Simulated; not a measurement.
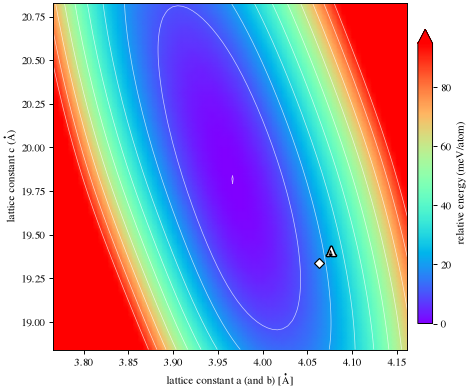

TePt (R-3m, No. 166; 4 atoms in the cell). The energy is mapped over the lattice constants a and c of the conventional cell. Coordinates scanned: (1) lattice constant a (and b); (2) lattice constant c. Nothing is relaxed (fractional coordinates fixed). The grid has 5 × 5 points. Points are written as (first, second). Energies: meV/atom, counted from the lowest grid point. Theory: DFT PBEsol, scalar-relativistic, plane waves, PAW. Settings: cutoff 420 eV, k-mesh 12×12×12, gaussian smearing 0.15 eV, no spin polarisation.

The picture shows a smooth colour map with a few white contour lines, one colour for all values above the top of the scale, the point A. Between grid points the surface is interpolated.

Is A at rest? If not, where is it pushed?

A, at (4.063 Å, 19.34 Å), is not a stationary point. The computed force is 390 meV/atom for each Å towards smaller values of lattice constant a (and b) and 11 meV/atom for each Å towards smaller values of lattice constant c.

PAW datasets: the set soft_1.

The run behind this (4 atoms in its input) took 15 min on 2 threads of Arm Neoverse N1. The command was `dft run input.yaml --threads 2 --pin off --max-ram 4096MiB --backend cpu --events-out ev --progress --plain --runs-dir out`. The host was shared with other jobs. The program was a development build.
